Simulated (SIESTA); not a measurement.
**Pd: 7 runs along one coordinate**

System: Pd (P6₃/mmc, 2 atoms in the cell).
Method: Kohn-Sham DFT of a periodic cell, PBEsol, PseudoDojo 0.4 standard, converted to PSML, no spin polarisation (SIESTA 5.4.2).

The 7 runs differ only in the geometry, by an even scaling of the cell at fixed fractional positions. The structure derives from a Materials Project entry.

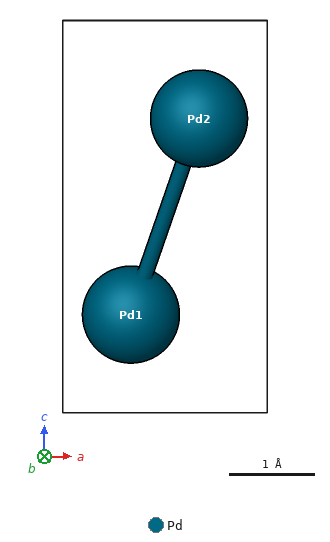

Figure 1. The structure of run 4 (ball-and-stick view of the cell of the calculation, along the b axis; atoms are numbered from 1 in the order of the input). An atom can appear more than once, as a periodic image.

### Input of run 4
```
SystemName                      Pd
SystemLabel                     Pd
NumberOfSpecies                 1
NumberOfAtoms                   2
%block ChemicalSpeciesLabel
  1  46 Pd
%endblock ChemicalSpeciesLabel

LatticeConstant                 1.0 Ang
%block LatticeVectors
     2.7836650458     0.0000000000     0.0000000000
    -1.3918325229     2.4107246453     0.0000000000
     0.0000000000     0.0000000000     4.6288930000
%endblock LatticeVectors
AtomicCoordinatesFormat         Fractional
%block AtomicCoordinatesAndAtomicSpecies
     0.3333333333     0.6666666667     0.2500000000  1  Pd
     0.6666666667     0.3333333333     0.7500000000  1  Pd
%endblock AtomicCoordinatesAndAtomicSpecies

%block kgrid.MonkhorstPack
   11   0   0  0.0
    0  11   0  0.0
    0   0   6  0.0
%endblock kgrid.MonkhorstPack
XC.Functional                   GGA
XC.Authors                      PBEsol
PAO.BasisSize                   DZP
PAO.EnergyShift                 0.003 Ry
Mesh.Cutoff                     800 Ry
OccupationFunction              FD
ElectronicTemperature           0.05 eV
MaxSCFIterations                120
SCF.MustConverge                false
SCF.Mixer.Method                Pulay
SCF.Mixer.Weight                0.25
SCF.Mixer.History               8
SCF.DM.Tolerance                5.0e-05
SCF.H.Tolerance                 1.0e-03 eV
WriteForces                     true
Charge.Mulliken                 end
%block PAO.Basis
  Pd 5
  n=4 0 2
    2.827 0.000
  n=5 0 2
    8.651 0.000
  n=4 1 2
    3.241 0.000
  n=5 1 1
    8.651
  n=4 2 2
    5.842 0.000
%endblock PAO.Basis
```

Command:
```bash
siesta Pd.fdf > Pd.out 2>&1
```

Lattice vectors (Å) and fractional positions of run 4:
```
   2.783665    0.000000    0.000000
  -1.391833    2.410725    0.000000
   0.000000    0.000000    4.628893
Pd  0.333333  0.666667  0.250000
Pd  0.666667  0.333333  0.750000
```

Run 2 differs from it as follows:
```diff
-     2.7836650458     0.0000000000     0.0000000000
-    -1.3918325229     2.4107246453     0.0000000000
-     0.0000000000     0.0000000000     4.6288930000
+     2.7460433387     0.0000000000     0.0000000000
+    -1.3730216694     2.3781432912     0.0000000000
+     0.0000000000     0.0000000000     4.5663327230
```

### Results, with one run withheld

| run | volume per atom (Å³) | free energy per atom, from the lowest run given (meV) | pressure (GPa) |
| --- | --- | --- | --- |
| 1 | 14.600 | 0.00 | 0.70 |
| 2 | 14.910 | ? | ? |
| 3 | 15.221 | 11.83 | −6.43 |
| 4 | 15.531 | 27.18 | −9.31 |
| 5 | 15.842 | 47.58 | −11.64 |
| 6 | 16.153 | 72.26 | −13.80 |
| 7 | 16.463 | 100.79 | −15.54 |

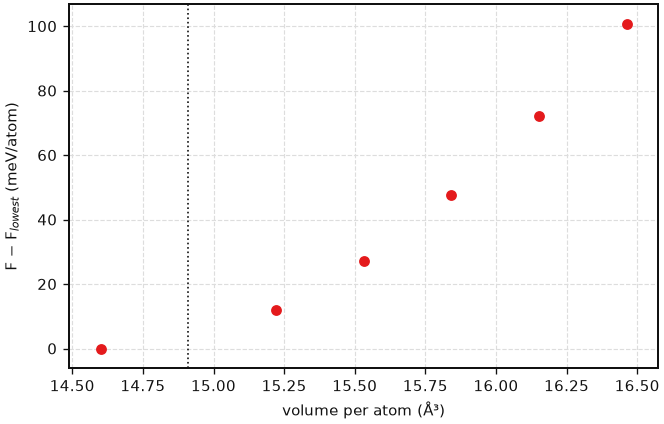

Figure 2. Free energy per atom of the runs given; the dotted line marks run 2.

Estimate the energy of run 2 from the others.

A cubic polynomial in V^(−2/3) (the Birch–Murnaghan form), fitted to the 6 runs given, misses them by at most 0.07 meV per atom. With x = V^(−2/3) − 0.16007 Å⁻², it reads F = 32.161 − 9094.6 x + 6.1252e+05 x² + 4.0234e+06 x³ (meV per atom). At run 2 it gives 2.49 meV per atom, and the run itself gives 2.50. The slope of the fit gives a pressure −dF/dV of −3.15 GPa there, and the run prints −3.13 GPa. The fit has its minimum at 14.651 Å³ per atom, where V d²F/dV² gives 189 GPa. Cell shape and fractional positions are held, so this is the stiffness under even scaling; the relaxed bulk modulus wasn't computed.

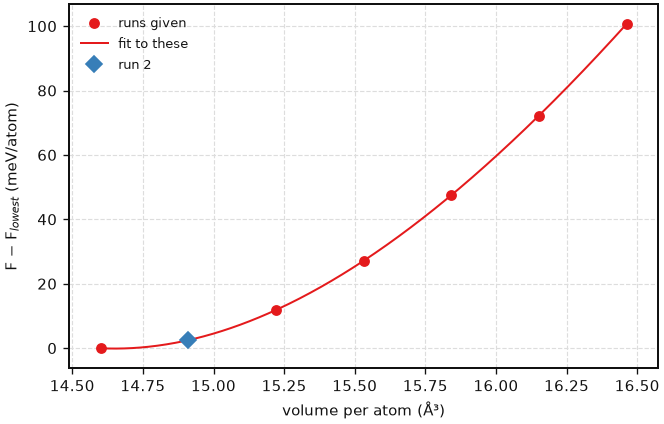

Figure 3. The fit and the withheld run.

### Some lines of the output (run 2)
```
[...]
outcell: Cell volume (Ang**3)        :     29.8204
stepf: Fermi-Dirac step function
siesta: Etot    =     -7338.398636
siesta: FreeEng =     -7338.443268
        iscf     Eharris(eV)        E_KS(eV)     FreeEng(eV)     dDmax    Ef(eV) dHmax(eV)
siesta: E_KS(eV) =            -7338.5221
siesta: E_KS - E_eggbox =     -7338.5221
siesta: Etot    =     -7338.522100
siesta: FreeEng =     -7338.568930
siesta:         Fermi =      -7.397243
siesta: Cell volume =         29.820365 Ang**3
    Orbital volume contribution        =           2.819046 eV
```

Notes: Points of doubt noted for this run: mulliken charges mean little with such far-reaching orbitals. With a small basis of atomic orbitals these values can differ much from converged plane-wave results.

Run times: 7 timed runs behind this (PBEsol single point; inputs of 2 atoms) needed 65 to 85 s of wall time each (median 80 s), on one thread of Arm Neoverse V1. The hosts were shared with other jobs, which can slow a run.
